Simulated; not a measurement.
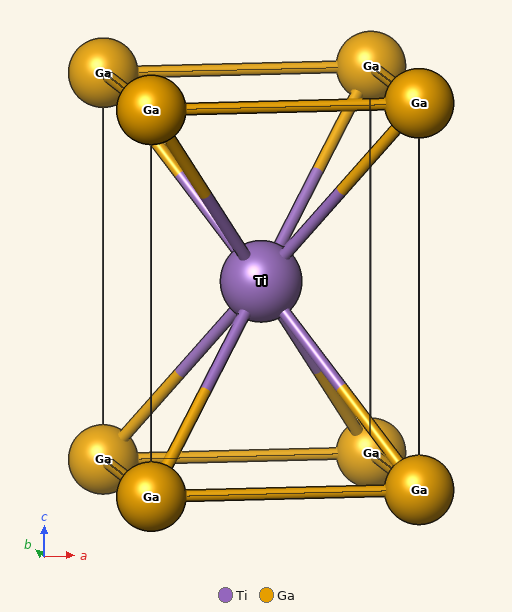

The crystal in a ball-and-stick representation, seen slightly off an axis. The frame is the conventional unit cell; atoms at its boundary are shown with their periodic copies.

Contacts drawn as bonds: Ga–Ga up to 2.98 Å, Ga–Ti up to 3.08 Å, Ti–Ti up to 3.06 Å (cut-off distances).

The composition is TiGa.

Q: Name the structure type.

A: CuAu (L1₀) type.

Q: Is the bonded network molecular, chain-like, layered or three-dimensional?

A: The bonds build a three-dimensional framework.

The structure was taken from a structure listed in the Materials Project. The cell was then strained or its atoms displaced on purpose. It went into a calculation with the program.

At this level of theory the cell isn't at rest (compressed, at 11 GPa), so its distances can differ from those at equilibrium, the more so the softer the solid.

Timing: the PBE single point behind this (2 atoms in its input) took 2.8 s (wall time) on one thread (processor not recorded). The program was a development build.
